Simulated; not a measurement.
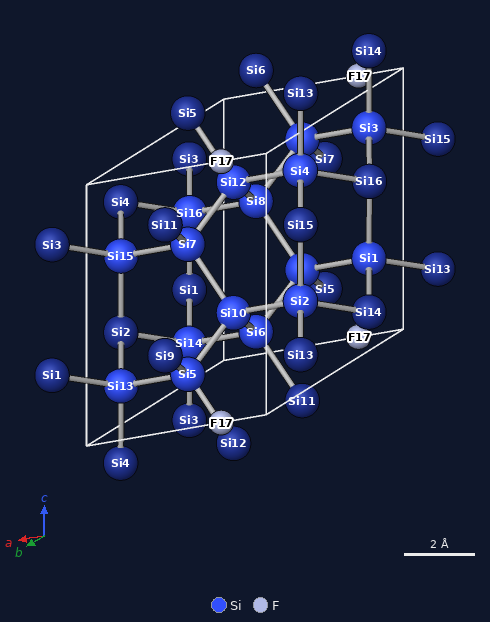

**Figure 1.** The structure of run 1 (ball-and-stick view of the cell of the calculation, seen at an oblique angle; neighbours outside the cell are drawn fainter; atoms are numbered from 1 in the order of the input). An atom can appear more than once, as a periodic image.

**What a change does: geometry relaxation on Si16F**

System: Si16F (defect cell, 17 atoms in the cell, total charge +1).
Method of run 1: DFT PBE, scalar-relativistic, plane waves, PAW, no spin polarisation.

The structure derives from a Materials Project entry. Text and figures count atoms from 1; the logs count them from 0 in places.

Input file, run 1:
```yaml
crystal:
  lattice:
    - [0.0, 0.0, 6.3650226989]
    - [-3.8512806406, 6.6706137436, 0.0]
    - [-3.8512806405, -6.6706137437, 0.0]
  atoms:
    - { symbol: Si, position: [0.0643597577, 0.166563216, 0.3331264319] }
    - { symbol: Si, position: [0.0635813262, 0.6666666667, 0.3333333333] }
    - { symbol: Si, position: [0.0643597577, 0.166563216, 0.833436784] }
    - { symbol: Si, position: [0.0643597577, 0.6668735681, 0.833436784] }
    - { symbol: Si, position: [0.5641772009, 0.8325084018, 0.1674915982] }
    - { symbol: Si, position: [0.5641772009, 0.3349831963, 0.1674915982] }
    - { symbol: Si, position: [0.5641772009, 0.8325084018, 0.6650168037] }
    - { symbol: Si, position: [0.5657232624, 0.3333333333, 0.6666666667] }
    - { symbol: Si, position: [0.4356402423, 0.166563216, 0.3331264319] }
    - { symbol: Si, position: [0.4364186738, 0.6666666667, 0.3333333333] }
    - { symbol: Si, position: [0.4356402423, 0.166563216, 0.833436784] }
    - { symbol: Si, position: [0.4356402423, 0.6668735681, 0.833436784] }
    - { symbol: Si, position: [0.9358227991, 0.8325084018, 0.1674915982] }
    - { symbol: Si, position: [0.9358227991, 0.3349831963, 0.1674915982] }
    - { symbol: Si, position: [0.9358227991, 0.8325084018, 0.6650168037] }
    - { symbol: Si, position: [0.9342767376, 0.3333333333, 0.6666666667] }
    - { symbol: F, position: [0.25, 0.0, 0.0] }
  host:
    lattice:
      - [3.8512806406, 0.0, 0.0]
      - [-1.9256403203, 3.3353068718, 0.0]
      - [0.0, 0.0, 6.3650226989]
    atoms:
      - { symbol: Si, position: [0.3333333333, 0.6666666667, 0.0629309398] }
      - { symbol: Si, position: [0.6666666667, 0.3333333333, 0.5629309398] }
      - { symbol: Si, position: [0.3333333333, 0.6666666667, 0.4370690602] }
      - { symbol: Si, position: [0.6666666667, 0.3333333333, 0.9370690602] }
total_charge: 1
basis:
  ecutwfc: 420
  xc_grid: 2
kpoints:
  mp_grid: { grid: [5, 4, 4], shift: [0.0, 0.0, 0.0] }
hamiltonian:
  xc: pbe
scf:
  occupations: { method: gaussian, width: 0.02 }
output:
  forces: true
  stress: false
  eigenvalues: true
  charged_corrections:
    defect_position: [0.25, 0.0, 0.0]
    epsilon: [[12.6179, 0.0, 0.0], [0.0, 12.6179, 0.0], [0.0, 0.0, 13.7067]]
  write_density: true
  write_potential: true
  elf: true
  volumetric_format: npy
relax:
  adjacent_minimum: "off"
  f_tol: 0.025
  max_steps: 45
```

Command:
```bash
dft run input.yaml --threads 4 --pin off --max-ram 10240MiB --backend cpu --events-out ev --progress --plain --runs-dir out
```

Hardware: 4 threads of INTEL XEON PLATINUM @ 2.10GHz (Emerald Rapids), 24 GiB of memory available, shared host.

Output, shortened to warnings, some set-up lines, iterations and results (run 1):
```
Basis set: ecut = 420 eV, 6375 PW (Γ), exchange–correlation on 90×108×108 points (8 copies of the dense FFT grid, shifted against one another)
Symmetry: 12 space group operations
k-points: 12 of 80 (time reversal used)
Initial density: superposition of atomic densities (neutral atoms scaled as one to the charged cell's electrons: chi_scale 0, normalization atom), corrected by the library's trained network
[...]
SCF iter   1: F=—  HF=-10985.786726 eV  |F-HF|=—  |Δ(HF+E_count)|=         —  Δρ=1.88e-2  dr2=1.58e0  ethr=1.77e-3  ⟨swp⟩=6.3  Hψ=2876  notcnv=0  defer=29
SCF iter   2: F=—  HF=-10985.504894 eV  |F-HF|=—  |Δ(HF+E_count)|=   2.82e-1  Δρ=1.08e-2  dr2=2.00e-1  ethr=1.77e-3  ⟨swp⟩=2.4  Hψ=1233  notcnv=0  defer=104
SCF iter   3: F=—  HF=-10985.463733 eV  |F-HF|=—  |Δ(HF+E_count)|=   4.12e-2  Δρ=1.63e-3  dr2=2.73e-2  ethr=2.86e-4  ⟨swp⟩=2.2  Hψ=1145  notcnv=0  defer=118
SCF iter   4: F=—  HF=-10985.458429 eV  |F-HF|=—  |Δ(HF+E_count)|=   5.30e-3  Δρ=1.01e-3  dr2=2.01e-3  ethr=3.90e-5  ⟨swp⟩=2.7  Hψ=917  notcnv=0  defer=118
SCF iter   5: F=—  HF=-10985.458263 eV  |F-HF|=—  |Δ(HF+E_count)|=   1.66e-4  Δρ=1.70e-4  dr2=1.42e-4  ethr=2.87e-6  ⟨swp⟩=2.0  Hψ=904  notcnv=0  defer=118
[... 14 lines ...]
SCF iter   4: F=—  HF=-10985.470796 eV  |F-HF|=—  |Δ(HF+E_count)|=   7.33e-5  Δρ=1.49e-5  dr2=4.92e-7  ethr=8.26e-9  ⟨swp⟩=2.0  Hψ=916  notcnv=0  defer=118
SCF iter   5: F=-10985.470796 eV  HF=-10985.470796 eV  |F-HF|=9.86e-9  |Δ(HF+E_count)|=   3.02e-8  Δρ=2.29e-6  dr2=1.91e-8  ethr=7.03e-10  ⟨swp⟩=2.0  Hψ=894  notcnv=0  …
SCF iter   6: F=-10985.470796 eV  HF=-10985.470796 eV  |F-HF|=7.88e-10  |Δ(HF+E_count)|=   1.35e-8  Δρ=4.28e-7  dr2=8.45e-10  ethr=2.73e-11  ⟨swp⟩=12.8  Hψ=4280  notcnv=0
SCF 3 converged in 6 iterations: F = -10985.470796 eV  dr2 = 8.45e-10
relax step   3: F+E_penalty+E_count = -10985.47079595 eV  Δ(F+E_penalty+E_count) = -1.406e-3 eV  max|allowed force component| = 8.248e-3 eV/Å  Δτ_max = 0.0040 Å  (6 SCF …
SCF converged after 6 iterations
Free energy (F): -10985.470796 eV
Harris-Foulkes:  -10985.470796 eV  (|F-HF|=7.88e-10)
Internal energy: -10985.469581 eV  (E = F + TS)
E sigma→0 (E₀):  -10985.470188 eV
Entropy (-TS):   -0.001215 eV (-0.071 meV/atom)
Fermi energy:    5.483665 eV
--- Per-component energies (eV) ---
  E_band       = 46.883781
  E_kinetic    = 834.160971
  E_local      = -1337.535383  (includes V_loc(G=0)·N_el)
  E_nonlocal   = 483.980676
  E_hartree    = 502.313052
  E_xc         = -951.248306
  E_vxc        = -835.103073  (∫ρ·V_xc dr)
  E_paw        = -8402.453906  (= ΣΔE_a)
  E_vpaw       = -103.247870  (= ΣTr[D̂ρ^β])
  E_aug_tail   = 0.002138  (compensation charges beyond the density's cutoff)
  E_ewald      = -2114.688821
  E_smearing   = -0.001215  (= −TS)
  E_closure    = -0.000000  (closes the sum)
  E_deformation_potential = 12.587388  (in the stress; not in F)
  Σ components = -10985.470796   (vs F -10985.470796, Δ=0.00e0)
--- Forces (eV/Å), atoms counted from 1 ---
  atom   1  Si    -0.00016504    -0.00009528    -0.00666090
  atom   2  Si     0.00000000    -0.00000000    -0.00691972
  atom   3  Si    -0.00000000     0.00019057    -0.00666090
  atom   4  Si     0.00016504    -0.00009528    -0.00666090
  atom   5  Si     0.00000000    -0.00031643    -0.00533811
  atom   6  Si    -0.00027403     0.00015821    -0.00533811
  atom   7  Si     0.00027403     0.00015821    -0.00533811
  atom   8  Si    -0.00000000     0.00000000    -0.00824816
  atom   9  Si    -0.00016504    -0.00009528     0.00666090
  atom  10  Si     0.00000000    -0.00000000     0.00691972
  atom  11  Si    -0.00000000     0.00019057     0.00666090
  atom  12  Si     0.00016504    -0.00009528     0.00666090
  atom  13  Si     0.00000000    -0.00031643     0.00533811
  atom  14  Si    -0.00027403     0.00015821     0.00533811
  atom  15  Si     0.00027403     0.00015821     0.00533811
  atom  16  Si    -0.00000000     0.00000000     0.00824816
  atom  17  F      0.00000000    -0.00000000    -0.00000000
  max |Σ_I F_I| component: 9.23e-17 eV/Å
--- Charged-cell corrections in eV (Makov–Payne, q = +1.000 e, ε = [12.618, 12.618, 13.707]) ---
  F (periodic)     = -10985.470796  (uncorrected; the corrections below are reported, never added to it)
  E_corr1          = +0.228589  (monopole, q²α_M/2ε̄L, of the cell on which ε is isotropic)
  F Makov-Payne    = -10985.242207  (F + E_corr1; no measured alignment; for a localised charge, not one spread in a band: unchecked)
  no potential alignment in this run, which stands beside a crystal: run the host's input off dft write-host-input, and read the two finished runs by dft place-levels (neither reads a slab, a wire or a sheet, whose cell leaves a vacuum)
[...]
```

Run 2 used a changed input.

The two runs side by side:

```csv
quantity,run 1,run 2
outcome,converged,converged
free energy per atom (eV),−646.2042,−645.5240
gap on the mesh (eV),0.00,0.38
largest force (eV/Å),0.008,0.002
SCF iterations,18,16
irreducible k-points,12,12
wall time (shared host),9.6 s,9.2 s
```

Which change of the input explains these differences?

The change (lines with − go, lines with + come):
```diff
-total_charge: 1
+total_charge: -1
```

The total energies belong to different systems, so their difference says nothing on which is more stable or more accurate. A gap of 0.38 eV opens on the mesh, where run 1 has none. A charged cell is computed with a uniform neutralising background, so its energy and pressure depend on the cell and aren't those of a real crystal. The SCF takes 16 iterations over all geometry steps against 18.

Output, shortened to warnings, some set-up lines, iterations and results (run 2):
```
Basis set: ecut = 420 eV, 6375 PW (Γ), exchange–correlation on 90×108×108 points (8 copies of the dense FFT grid, shifted against one another)
Symmetry: 12 space group operations
k-points: 12 of 80 (time reversal used)
Initial density: superposition of atomic densities (neutral atoms scaled as one to the charged cell's electrons: chi_scale 0, normalization atom), corrected by the library's trained network
[...]
SCF iter   1: F=—  HF=-10974.243265 eV  |F-HF|=—  |Δ(HF+E_count)|=         —  Δρ=2.28e-2  dr2=1.81e0  ethr=1.77e-3  ⟨swp⟩=6.8  Hψ=2991  notcnv=0  defer=25
SCF iter   2: F=—  HF=-10973.939546 eV  |F-HF|=—  |Δ(HF+E_count)|=   3.04e-1  Δρ=4.33e-3  dr2=1.70e-1  ethr=1.77e-3  ⟨swp⟩=2.0  Hψ=1216  notcnv=0  defer=82
SCF iter   3: F=—  HF=-10973.904675 eV  |F-HF|=—  |Δ(HF+E_count)|=   3.49e-2  Δρ=1.59e-3  dr2=2.33e-2  ethr=2.36e-4  ⟨swp⟩=2.1  Hψ=777  notcnv=0  defer=118
SCF iter   4: F=—  HF=-10973.897456 eV  |F-HF|=—  |Δ(HF+E_count)|=   7.22e-3  Δρ=4.00e-4  dr2=4.33e-4  ethr=3.24e-5  ⟨swp⟩=2.5  Hψ=1026  notcnv=0  defer=130
SCF iter   5: F=—  HF=-10973.897484 eV  |F-HF|=—  |Δ(HF+E_count)|=   2.81e-5  Δρ=6.85e-5  dr2=1.84e-5  ethr=6.01e-7  ⟨swp⟩=2.1  Hψ=919  notcnv=0  defer=130
[... 12 lines ...]
SCF iter   3: F=—  HF=-10973.907897 eV  |F-HF|=—  |Δ(HF+E_count)|=   3.77e-7  Δρ=4.84e-5  dr2=6.12e-6  ethr=1.62e-8  ⟨swp⟩=2.0  Hψ=918  notcnv=0  defer=130
SCF iter   4: F=—  HF=-10973.907896 eV  |F-HF|=—  |Δ(HF+E_count)|=   9.86e-7  Δρ=5.59e-6  dr2=1.33e-7  ethr=8.50e-9  ⟨swp⟩=2.0  Hψ=918  notcnv=0  defer=130
SCF iter   5: F=-10973.907896 eV  HF=-10973.907896 eV  |F-HF|=7.27e-9  |Δ(HF+E_count)|=   4.51e-8  Δρ=1.51e-6  dr2=1.01e-8  ethr=1.39e-10  ⟨swp⟩=13.4  Hψ=4192  notcnv=0
SCF 3 converged in 5 iterations: F = -10973.907896 eV  dr2 = 1.01e-8
relax step   3: F+E_penalty+E_count = -10973.90789577 eV  Δ(F+E_penalty+E_count) = -4.171e-4 eV  max|allowed force component| = 1.138e-3 eV/Å  Δτ_max = 0.0015 Å  (5 SCF …
SCF converged after 5 iterations
Free energy (F): -10973.907896 eV
Harris-Foulkes:  -10973.907896 eV  (|F-HF|=7.27e-9)
Internal energy: -10973.907896 eV  (E = F + TS)
E sigma→0 (E₀):  -10973.907896 eV
Fermi energy:    6.672447 eV
--- Per-component energies (eV) ---
  E_band       = 59.355263
  E_kinetic    = 863.099232
  E_local      = -1343.077392  (includes V_loc(G=0)·N_el)
  E_nonlocal   = 491.383832
  E_hartree    = 507.715055
  E_xc         = -971.862391
  E_vxc        = -861.972780  (∫ρ·V_xc dr)
  E_paw        = -8405.017386  (= ΣΔE_a)
  E_vpaw       = -105.510515  (= ΣTr[D̂ρ^β])
  E_aug_tail   = 0.002147  (compensation charges beyond the density's cutoff)
  E_ewald      = -2116.150992
  E_smearing   = -0.000000  (= −TS)
  E_closure    = 0.000000  (closes the sum)
  E_deformation_potential = -12.587388  (in the stress; not in F)
  Σ components = -10973.907896   (vs F -10973.907896, Δ=0.00e0)
--- Forces (eV/Å), atoms counted from 1 ---
  atom   1  Si    -0.00089004    -0.00051386     0.00113829
  atom   2  Si     0.00000000    -0.00000000     0.00081620
  atom   3  Si    -0.00000000     0.00102773     0.00113829
  atom   4  Si     0.00089004    -0.00051386     0.00113829
  atom   5  Si    -0.00000000     0.00080118     0.00065232
  atom   6  Si     0.00069384    -0.00040059     0.00065232
  atom   7  Si    -0.00069384    -0.00040059     0.00065232
  atom   8  Si    -0.00000000     0.00000000     0.00025281
  atom   9  Si    -0.00089004    -0.00051386    -0.00113829
  atom  10  Si     0.00000000    -0.00000000    -0.00081620
  atom  11  Si    -0.00000000     0.00102773    -0.00113829
  atom  12  Si     0.00089004    -0.00051386    -0.00113829
  atom  13  Si    -0.00000000     0.00080118    -0.00065232
  atom  14  Si     0.00069384    -0.00040059    -0.00065232
  atom  15  Si    -0.00069384    -0.00040059    -0.00065232
  atom  16  Si    -0.00000000     0.00000000    -0.00025281
  atom  17  F      0.00000000    -0.00000000    -0.00000000
  max |Σ_I F_I| component: 3.18e-17 eV/Å
--- Charged-cell corrections in eV (Makov–Payne, q = -1.000 e, ε = [12.618, 12.618, 13.707]) ---
  F (periodic)     = -10973.907896  (uncorrected; the corrections below are reported, never added to it)
  E_corr1          = +0.228589  (monopole, q²α_M/2ε̄L, of the cell on which ε is isotropic)
  F Makov-Payne    = -10973.679307  (F + E_corr1; no measured alignment; for a localised charge, not one spread in a band: unchecked)
  no potential alignment in this run, which stands beside a crystal: run the host's input off dft write-host-input, and read the two finished runs by dft place-levels (neither reads a slab, a wire or a sheet, whose cell leaves a vacuum)
[...]
```

For both runs: The cell is charged and computed with a neutralising background, so its energy and pressure depend on the cell and aren't those of a real crystal.
